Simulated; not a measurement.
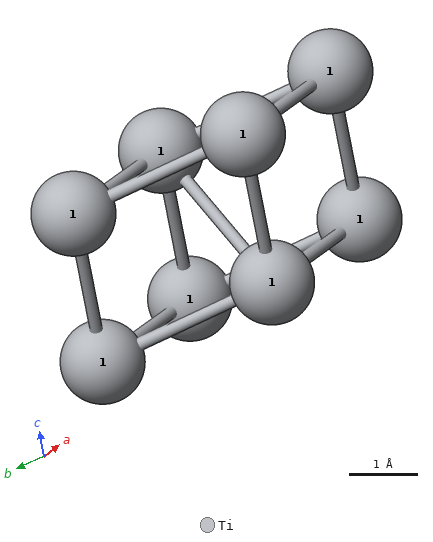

**Figure 1.** The input geometry (ball-and-stick view of the cell of the calculation, seen at an oblique angle; atoms are numbered from 1 in the order of the input). An atom can appear more than once, as a periodic image. Near neighbours in the periodic cell (some may lie outside the picture): Ti has 8 Ti at 2.84 Å.

**Ti: geometry relaxation**

The run: geometry relaxation of Ti (Im-3m, 1 atom in the cell). Method and program: DFT PBEsol, scalar-relativistic, plane waves, PAW, no spin polarisation.

The structure derives from an entry of the Crystallography Open Database. Figures and captions count atoms from 1; the log counts them from 0 in places.

### Input file
```yaml
crystal:
  lattice:
    - [-1.641, 1.641, 1.641]
    - [1.641, -1.641, 1.641]
    - [1.641, 1.641, -1.641]
  atoms:
    - { symbol: Ti, position: [0.0, 0.0, 0.0] }
basis:
  ecutwfc: 420
kpoints:
  mp_grid: { grid: [18, 18, 18] }
hamiltonian:
  xc: pbesol
scf:
  occupations: { method: gaussian, width: 0.1 }
output:
  forces: true
  stress: true
  eigenvalues: true
  write_density: true
  write_potential: true
  elf: true
  volumetric_format: npy
relax:
  adjacent_minimum: "off"
  f_tol: 0.005
  max_steps: 80
  cell: { stress_tol: 0.05 }
```

Run on 1 thread of Arm Neoverse V2, 24 GiB of memory available, shared host.

Command:
```bash
dft run input.yaml --threads 1 --pin off --max-ram 2560MiB --backend cpu --events-out ev --progress --plain --runs-dir out
```

### What the program printed
```
Engine: dft, aarch64-unknown-linux-gnu
Pseudopotentials: kind: paw
Pseudopotential: Ti, paw, valence charge 12, recommended cutoff 420 eV (normal), Ti.paw
Functional definition: PBEsol
  exchange = pbesol_x
  correlation = pbesol_c
Crystal: 1 atoms, lattice volume = 17.676 Å³
Basis set: ecut = 420 eV, 369 PW (Γ), exchange–correlation on 40×40×40 points (8 copies of the dense FFT grid, shifted against one another)
Bands: 10, of which v1, the nominal top of the filled ones, is band 6 counted from 1 (5 counted from 0)
Symmetry: 48 space group operations
Space group: Im-3m (ITA 229), of the structure as read, at distance tolerance 2.6e-5 Å
k-points: 195 of 5832
Non-local potential: Ti, projectors of the file, l = 0: 3, l = 1: 2, l = 2: 3, l = 3: 1
PAW form: soft (Blöchl's): semilocal exchange-correlation on the pseudo side does not see the compensation charge
PAW frozen core: Ti, regenerated for the run's functional, and the local potential with it (the file was generated under x = pbe(κ = 0.804, μ = 0.2195149727645171), c = pbe(β = 0.06672455060314922))
PAW one-centre angular grid: Ti, 590 points (default); XC on 64 Gauss nodes
Initial density: superposition of atomic densities (neutral atoms: chi_scale 0, normalization atom), corrected by the library's trained network
Initial wavefunctions: pseudopotential atomic-orbital guess
Functional: x = pbesol(κ = 0.804, μ = 0.12345679012345678), c = pbesol(β = 0.046)
SCF iter   1: F=—  HF=-2473.773917 eV  |F-HF|=—  |Δ(HF+E_count)|=         —  Δρ=4.92e-3  dr2=2.50e-3  ethr=1.77e-3  ⟨swp⟩=4.4  Hψ=10350  notcnv=0
preconditioner: auto → none  [metal: Δε(μ)=0.013 eV  Ē_g=4.088 eV  σ=0.100 eV  W_gap=0.07  n_scr=0 (ndim 8)  ℏωp=17.7 eV  f_vac=0.000  D(μ)=2.24/eV (n_scr^D=42)]
SCF iter   2: F=—  HF=-2473.772948 eV  |F-HF|=—  |Δ(HF+E_count)|=   9.68e-4  Δρ=1.45e-3  dr2=3.52e-4  ethr=2.08e-5  ⟨swp⟩=3.0  Hψ=5248  notcnv=0  defer=20
SCF iter   3: F=—  HF=-2473.772884 eV  |F-HF|=—  |Δ(HF+E_count)|=   6.41e-5  Δρ=7.91e-4  dr2=4.84e-5  ethr=2.93e-6  ⟨swp⟩=2.2  Hψ=2561  notcnv=0  defer=20
SCF iter   4: F=—  HF=-2473.772885 eV  |F-HF|=—  |Δ(HF+E_count)|=   1.27e-6  Δρ=1.42e-4  dr2=1.61e-6  ethr=4.03e-7  ⟨swp⟩=1.0  Hψ=1930  notcnv=0  defer=20
iter 5 did not close the SCF: its close was put off for the readings that it lacked (scf_convergence_deferred on its scf_iter line)
SCF iter   5: F=-2473.772886 eV  HF=-2473.772886 eV  |F-HF|=4.87e-10  |Δ(HF+E_count)|=   1.67e-7  Δρ=1.08e-5  dr2=8.33e-9  ethr=1.34e-8  ⟨swp⟩=1.0  Hψ=1930  notcnv=0  defer=20
SCF iter   6: F=-2473.772886 eV  HF=-2473.772886 eV  |F-HF|=1.14e-11  |Δ(HF+E_count)|=  8.25e-10  Δρ=6.38e-7  dr2=1.92e-11  ethr=6.94e-11  ⟨swp⟩=4.1  Hψ=8787  notcnv=0
SCF 1 converged in 6 iterations: F = -2473.772886 eV  dr2 = 1.92e-11
  greatest PAW one-centre occupation: 0.999 electrons in one spin orbital (limit 2), on the Ti atom at site 0 (counted from 0), in its partial waves of l = 0
relax step   1: F+E_penalty+E_count = -2473.77288552 eV  Δ(F+E_penalty+E_count) = +0.000e0 eV  max|allowed force component| = 0.000e0 eV/Å  Δτ_max = 0.0000 Å  P = -6.740 GPa  Ω = 17.676 Å³  (6 SCF iters, dr2 threshold 1.00e-7 eV, accepted)
Crystal: 1 atoms, lattice volume = 15.575 Å³
Basis set: ecut = 420 eV, 321 PW (Γ), exchange–correlation on 40×40×40 points (8 copies of the dense FFT grid, shifted against one another)
Initial density: handed on by an earlier stage of this run
Initial wavefunctions: those handed on with the density
iter 1 solved again at ethr=1.24e-5 eV; its pass at ethr=3.10e-3 eV (dr2=1.49e-3 eV) is discarded
SCF iter   1: F=—  HF=-2473.775764 eV  |F-HF|=—  |Δ(HF+E_count)|=         —  Δρ=3.05e-3  dr2=1.51e-3  ethr=1.24e-5  ⟨swp⟩=1.0  Hψ=13919  notcnv=0
preconditioner: auto → none  [metal: Δε(μ)=0.010 eV  Ē_g=4.639 eV  σ=0.100 eV  W_gap=0.05  n_scr=0 (ndim 8)  ℏωp=18.8 eV  f_vac=0.000  D(μ)=2.10/eV (n_scr^D=42)]
SCF iter   2: F=—  HF=-2473.776170 eV  |F-HF|=—  |Δ(HF+E_count)|=   4.06e-4  Δρ=1.67e-3  dr2=2.21e-4  ethr=1.24e-5  ⟨swp⟩=2.1  Hψ=2867  notcnv=0
SCF iter   3: F=—  HF=-2473.776380 eV  |F-HF|=—  |Δ(HF+E_count)|=   2.10e-4  Δρ=4.55e-4  dr2=8.89e-6  ethr=1.84e-6  ⟨swp⟩=2.1  Hψ=2845  notcnv=0
SCF iter   4: F=—  HF=-2473.776502 eV  |F-HF|=—  |Δ(HF+E_count)|=   1.22e-4  Δρ=7.66e-5  dr2=6.09e-7  ethr=7.41e-8  ⟨swp⟩=2.0  Hψ=3148  notcnv=0
SCF iter   5: F=-2473.776504 eV  HF=-2473.776504 eV  |F-HF|=1.55e-9  |Δ(HF+E_count)|=   1.30e-6  Δρ=5.05e-6  dr2=2.28e-9  ethr=8.33e-10  ⟨swp⟩=7.5  Hψ=11715  notcnv=0
SCF 2 converged in 5 iterations: F = -2473.776504 eV  dr2 = 2.28e-9
relax step   2: F+E_penalty+E_count = -2473.77650359 eV  Δ(F+E_penalty+E_count) = -3.618e-3 eV  max|allowed force component| = 0.000e0 eV/Å  Δτ_max = 0.0000 Å  P = +7.474 GPa  Ω = 15.575 Å³  energy of the carried Pulay correction = +1.268e-4 eV  (5 SCF iters, dr2 threshold 1.00e-7 eV, accepted)
Crystal: 1 atoms, lattice volume = 16.613 Å³
iter 1 solved again at ethr=2.36e-6 eV; its pass at ethr=3.10e-3 eV (dr2=2.83e-4 eV) is discarded
SCF iter   1: F=—  HF=-2473.797635 eV  |F-HF|=—  |Δ(HF+E_count)|=         —  Δρ=1.34e-3  dr2=3.03e-4  ethr=2.36e-6  ⟨swp⟩=1.7  Hψ=13323  notcnv=0
preconditioner: auto → none  [metal: Δε(μ)=0.009 eV  Ē_g=4.318 eV  σ=0.100 eV  W_gap=0.05  n_scr=0 (ndim 8)  ℏωp=18.2 eV  f_vac=0.000  D(μ)=2.21/eV (n_scr^D=42)]
SCF iter   2: F=—  HF=-2473.797817 eV  |F-HF|=—  |Δ(HF+E_count)|=   1.82e-4  Δρ=8.56e-4  dr2=6.47e-5  ethr=2.36e-6  ⟨swp⟩=2.2  Hψ=2892  notcnv=0
SCF iter   3: F=—  HF=-2473.797882 eV  |F-HF|=—  |Δ(HF+E_count)|=   6.50e-5  Δρ=2.01e-4  dr2=2.05e-6  ethr=5.39e-7  ⟨swp⟩=2.0  Hψ=2831  notcnv=0
SCF iter   4: F=—  HF=-2473.797909 eV  |F-HF|=—  |Δ(HF+E_count)|=   2.74e-5  Δρ=1.01e-4  dr2=4.88e-7  ethr=1.71e-8  ⟨swp⟩=2.1  Hψ=3127  notcnv=0
SCF iter   5: F=—  HF=-2473.797914 eV  |F-HF|=—  |Δ(HF+E_count)|=   4.48e-6  Δρ=2.03e-5  dr2=1.97e-8  ethr=8.33e-10  ⟨swp⟩=4.8  Hψ=9972  notcnv=0
SCF iter   6: F=-2473.797914 eV  HF=-2473.797914 eV  |F-HF|=1.57e-9  |Δ(HF+E_count)|=   1.74e-7  Δρ=2.04e-6  dr2=2.00e-10  ethr=1.64e-10  ⟨swp⟩=6.9  Hψ=10944  notcnv=0
SCF 3 converged in 6 iterations: F = -2473.797914 eV  dr2 = 2.00e-10
relax step   3: F+E_penalty+E_count = -2473.79791388 eV  Δ(F+E_penalty+E_count) = -2.141e-2 eV  max|allowed force component| = 0.000e0 eV/Å  Δτ_max = 0.0000 Å  P = -0.501 GPa  Ω = 16.613 Å³  energy of the carried Pulay correction = +6.220e-5 eV  (6 SCF iters, dr2 threshold 1.00e-7 eV, accepted)
Crystal: 1 atoms, lattice volume = 16.542 Å³
iter 1 solved again at ethr=1.15e-8 eV; its pass at ethr=3.10e-3 eV (dr2=1.38e-6 eV) is discarded
SCF iter   1: F=—  HF=-2473.798033 eV  |F-HF|=—  |Δ(HF+E_count)|=         —  Δρ=1.05e-4  dr2=2.01e-6  ethr=1.15e-8  ⟨swp⟩=2.0  Hψ=13192  notcnv=0
preconditioner: auto → none  [metal: Δε(μ)=0.002 eV  Ē_g=4.348 eV  σ=0.100 eV  W_gap=0.01  n_scr=0 (ndim 8)  ℏωp=18.3 eV  f_vac=0.000  D(μ)=2.19/eV (n_scr^D=42)]
SCF iter   2: F=—  HF=-2473.798034 eV  |F-HF|=—  |Δ(HF+E_count)|=   9.24e-7  Δρ=6.10e-5  dr2=3.42e-7  ethr=1.15e-8  ⟨swp⟩=2.2  Hψ=3133  notcnv=0
SCF iter   3: F=—  HF=-2473.798034 eV  |F-HF|=—  |Δ(HF+E_count)|=   1.82e-7  Δρ=1.70e-5  dr2=1.42e-8  ethr=8.33e-10  ⟨swp⟩=7.7  Hψ=11796  notcnv=0
SCF iter   4: F=-2473.798034 eV  HF=-2473.798034 eV  |F-HF|=9.00e-11  |Δ(HF+E_count)|=   1.56e-7  Δρ=2.26e-6  dr2=8.48e-10  ethr=1.18e-10  ⟨swp⟩=6.9  Hψ=10958  notcnv=0
SCF 4 converged in 4 iterations: F = -2473.798034 eV  dr2 = 8.48e-10
relax step   4: F+E_penalty+E_count = -2473.79803398 eV  Δ(F+E_penalty+E_count) = -1.201e-4 eV  max|allowed force component| = 0.000e0 eV/Å  Δτ_max = 0.0000 Å  P = -0.017 GPa  Ω = 16.542 Å³  energy of the carried Pulay correction = +6.652e-5 eV  (4 SCF iters, dr2 threshold 1.00e-7 eV, accepted)
Initial wavefunctions: pseudopotential atomic-orbital guess (no wavefunctions were taken with the density)
iter 1 solved again at ethr=5.10e-8 eV; its pass at ethr=3.10e-3 eV (dr2=6.12e-6 eV) is discarded
SCF iter   1: F=—  HF=-2473.797955 eV  |F-HF|=—  |Δ(HF+E_count)|=         —  Δρ=4.81e-5  dr2=5.29e-8  ethr=5.10e-8  ⟨swp⟩=2.0  Hψ=14597  notcnv=0
preconditioner: auto → none  [metal: Δε(μ)=0.002 eV  Ē_g=4.347 eV  σ=0.100 eV  W_gap=0.01  n_scr=0 (ndim 8)  ℏωp=18.3 eV  f_vac=0.000  D(μ)=2.19/eV (n_scr^D=42)]
SCF iter   2: F=—  HF=-2473.797956 eV  |F-HF|=—  |Δ(HF+E_count)|=   2.84e-7  Δρ=2.32e-5  dr2=1.29e-8  ethr=4.41e-10  ⟨swp⟩=2.3  Hψ=2896  notcnv=0
SCF iter   3: F=—  HF=-2473.797956 eV  |F-HF|=—  |Δ(HF+E_count)|=   7.52e-9  Δρ=7.27e-6  dr2=3.94e-9  ethr=1.08e-10  ⟨swp⟩=1.8  Hψ=2283  notcnv=0
SCF iter   4: F=—  HF=-2473.797956 eV  |F-HF|=—  |Δ(HF+E_count)|=  3.85e-10  Δρ=1.28e-6  dr2=7.95e-11  ethr=3.29e-11  ⟨swp⟩=2.2  Hψ=2893  notcnv=0
SCF iter   5: F=-2473.797956 eV  HF=-2473.797956 eV  |F-HF|=1.36e-12  |Δ(HF+E_count)|=  4.09e-11  Δρ=6.51e-8  dr2=7.53e-13  ethr=1.00e-12  ⟨swp⟩=4.6  Hψ=6521  notcnv=0
SCF 5 converged in 5 iterations: F = -2473.797956 eV  dr2 = 7.53e-13
relax step   5: F+E_penalty+E_count = -2473.79795564 eV  Δ(F+E_penalty+E_count) = +7.834e-5 eV  max|allowed force component| = 0.000e0 eV/Å  Δτ_max = 0.0000 Å  P = -0.009 GPa  Ω = 16.542 Å³  stress off target by 8.79e-3 GPa  SCF on the basis re-selected at this cell (its energy is not comparable with the rows above)  (5 SCF iters)
```

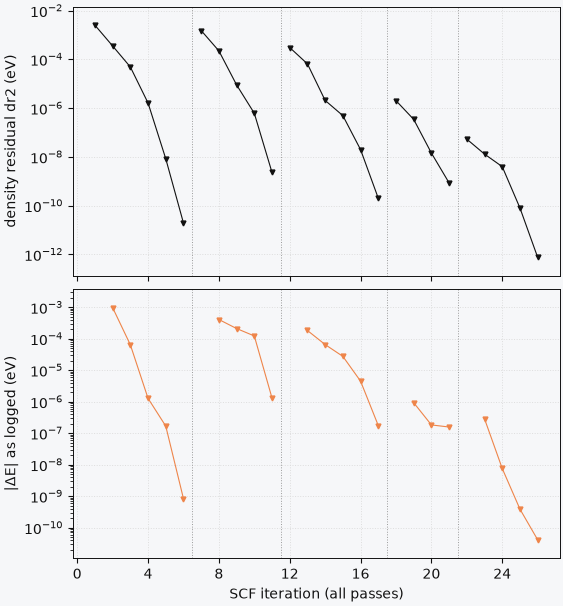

**Figure 2.** Convergence of the self-consistent field: density residual dr2 and size of the energy change against the SCF iteration. The dotted lines part the SCF passes of the relaxation: geometry steps, rejected trials and re-solves on a re-selected basis. The 5 passes take 4 to 6 iterations each, 26 in all.

```
basis re-selected at this cell: Δ(F+E_penalty+E_count) = +7.834e-5 eV, ΔP = +0.008 GPa vs the last step (what re-selecting the basis moved, of the pressure what is left beyond the Pulay correction that the steps carried, after the strain that the cell walked since its last selection, with what the two solves' SCF thresholds leave and, on support functions, any second-order correction that the steps lacked; it is no measure of the basis error at this ecutwfc). This SCF's stress stands 8.79e-3 GPa from its target on what of the cell is left free (relax.cell.stress_tol is 5.00e-2 GPa) and its largest allowed force component is 0.00e0 eV/Å (relax.f_tol is 5.00e-3 eV/Å): within both
SCF converged after 5 iterations
Free energy (F): -2473.797956 eV
Harris-Foulkes:  -2473.797956 eV  (|F-HF|=1.36e-12)
Internal energy: -2473.786986 eV  (E = F + TS)
E sigma→0 (E₀):  -2473.792471 eV
Entropy (-TS):   -0.010970 eV (-10.970 meV/atom)
Fermi energy:    13.766523 eV
--- Per-component energies (eV) ---
  E_band       = -147.013473
  E_kinetic    = 273.648716
  E_local      = -786.971814  (includes V_loc(G=0)·N_el)
  E_nonlocal   = 9.802643
  E_hartree    = 324.730710
  E_xc         = -96.980848
  E_vxc        = -121.883640  (∫ρ·V_xc dr)
  E_paw        = -1022.831436  (= ΣΔE_a)
  E_vpaw       = -171.070949  (= ΣTr[D̂ρ^β])
  E_aug_tail   = 0.000120  (compensation charges beyond the density's cutoff)
  E_ewald      = -1175.324462
  E_core_change = 0.139384  (= ΣΔE_core)
  E_smearing   = -0.010970  (= −TS)
  E_closure    = 0.000000  (closes the sum)
  Σ components = -2473.797956   (vs F -2473.797956, Δ=0.00e0)
--- Forces (eV/Å), atoms counted from 1 ---
  atom   1  Ti     0.00000000     0.00000000    -0.00000000
  max |Σ_I F_I| component: 7.96e-33 eV/Å
--- Stress (GPa, compression-positive) ---
       -0.008786      -0.000000       0.000000
       -0.000000      -0.008786       0.000000
        0.000000      -0.000000      -0.008786
  P = ⅓ Tr σ = -0.0088 GPa (-0.088 kbar)
--- Band table (eV; the first three rows and the last of 195) ---
  k-point 0: bands = ["-42.3900", "-18.2950", "-18.2950", "-18.2950", "7.7418", "14.7999", "14.7999", "14.7999", "16.6879", "16.6879"]
  k-point 1: bands = ["-42.3851", "-18.3204", "-18.3027", "-18.2952", "7.8527", "14.7473", "14.7859", "14.8827", "16.6246", "16.6909"]
  k-point 2: bands = ["-42.3710", "-18.3931", "-18.3249", "-18.2957", "8.1769", "14.5992", "14.7248", "15.1265", "16.4804", "16.7020"]
  k-point 194: bands = ["-42.1115", "-18.8418", "-18.8418", "-18.8418", "11.4901", "11.4901", "17.9673", "17.9673", "17.9673", "22.5111"]
--- Relaxed structure (4 steps of the walk, 4 accepted, 1 SCFs on fresh bases) ---
  F+E_penalty+E_count = -2473.79795564 eV   max|allowed force component| = 0.000e0 eV/Å   (the final SCF, on the basis selected at the relaxed cell)
  cell:  # Å, volume = 16.5417 Å³
    - [-1.6051160628717123, 1.6051160628717123, 1.6051160628717123]
    - [1.6051160628717123, -1.6051160628717123, 1.6051160628717123]
    - [1.6051160628717123, 1.6051160628717123, -1.6051160628717123]
  atoms:
    - { symbol: Ti, position: [0.0, 0.0, 0.0] }
```

### Trajectory as extended XYZ (Å, eV, eV/Å), 5 frames, from step=1 to step=5
```
1
Lattice="-1.6410 1.6410 1.6410 1.6410 -1.6410 1.6410 1.6410 1.6410 -1.6410" Properties=species:S:1:pos:R:3:forces:R:3 step=1 energy=-2473.77289 pressure_GPa=-6.74
Ti    0.0000    0.0000    0.0000    0.0000   0.0000   0.0000
1
Lattice="-1.5732 1.5732 1.5732 1.5732 -1.5732 1.5732 1.5732 1.5732 -1.5732" Properties=species:S:1:pos:R:3:forces:R:3 step=2 energy=-2473.77650 pressure_GPa=7.47
Ti    0.0000    0.0000    0.0000    0.0000   0.0000   0.0000
1
Lattice="-1.6074 1.6074 1.6074 1.6074 -1.6074 1.6074 1.6074 1.6074 -1.6074" Properties=species:S:1:pos:R:3:forces:R:3 step=3 energy=-2473.79791 pressure_GPa=-0.50
Ti    0.0000    0.0000    0.0000    0.0000   0.0000   0.0000
1
Lattice="-1.6051 1.6051 1.6051 1.6051 -1.6051 1.6051 1.6051 1.6051 -1.6051" Properties=species:S:1:pos:R:3:forces:R:3 step=4 energy=-2473.79803 pressure_GPa=-0.02
Ti    0.0000    0.0000    0.0000    0.0000   0.0000   0.0000
1
Lattice="-1.6051 1.6051 1.6051 1.6051 -1.6051 1.6051 1.6051 1.6051 -1.6051" Properties=species:S:1:pos:R:3:forces:R:3 step=5 energy=-2473.79796 pressure_GPa=-0.01
Ti    0.0000    0.0000    0.0000    0.0000   0.0000   0.0000
```

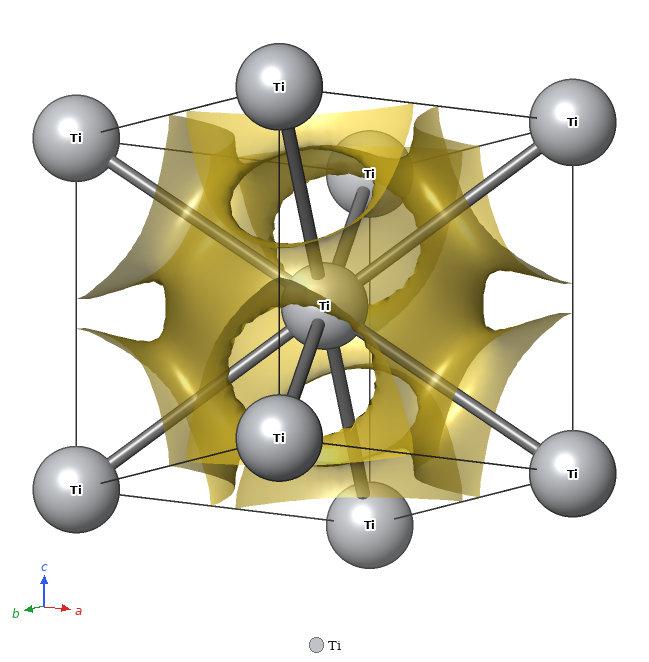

**Figure 3.** Isosurface of the ELF at 0.4 (yellow), seen at an oblique angle. Core shells and regions of very low density are left out. Sticks mark near contacts. The outline is the cell set on symmetry axes. Along the contacts the grid gives the following. Ti–Ti (2.78 Å): the ELF is about 0.20 at the midpoint (no shared electron pair). The plotted fields are those of the smooth pseudo-waves, so they aren't physical inside the PAW spheres.

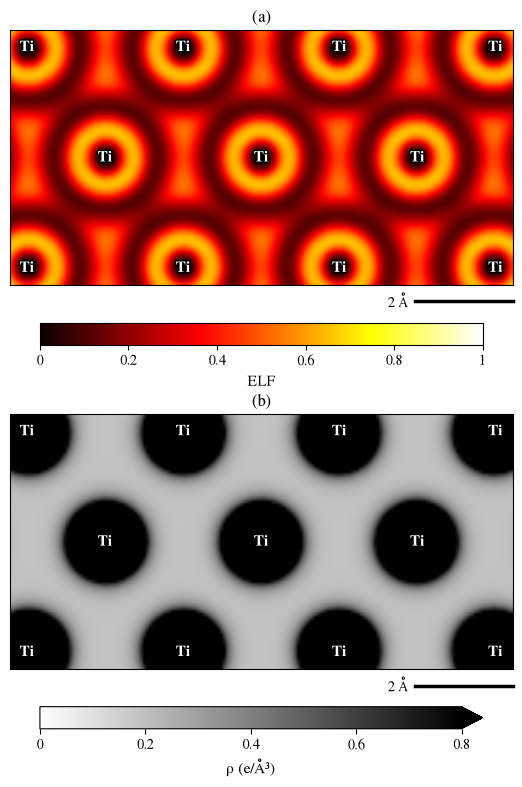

**Figure 4.** (a) ELF; (b) valence electron density on the (101) plane of the conventional cell. The section cuts through Ti sites. Ti–Ti (2.78 Å): the density is about 0.2 e/Å³ at the midpoint; the ELF is about 0.20 at the midpoint; no localised pair between them. Away from the nuclei the density in this plane falls to 0.19 e/Å³ at its lowest. The strong features right at Ti lie inside the PAW spheres (semicore, d or f shells) and say nothing about bonding.

### Summary

```csv
quantity,value
outcome,converged
space group (tolerance 0.01 Å),Im-3m (229)
electrons treated,12
free energy,−2473.7980 eV
Fermi energy,13.767 eV
gap on the k-point mesh,none (metallic)
pressure,−0.01 GPa
final volume,16.54 Å³
largest force (length of the vector) at the end,under 0.001 eV/Å
final cell,"a = 2.780 Å, b = 2.780 Å, c = 2.780 Å, α = 109.47°, β = 109.47°, γ = 109.47°"
wall time,9.2 s
peak memory,0.33 GiB
```
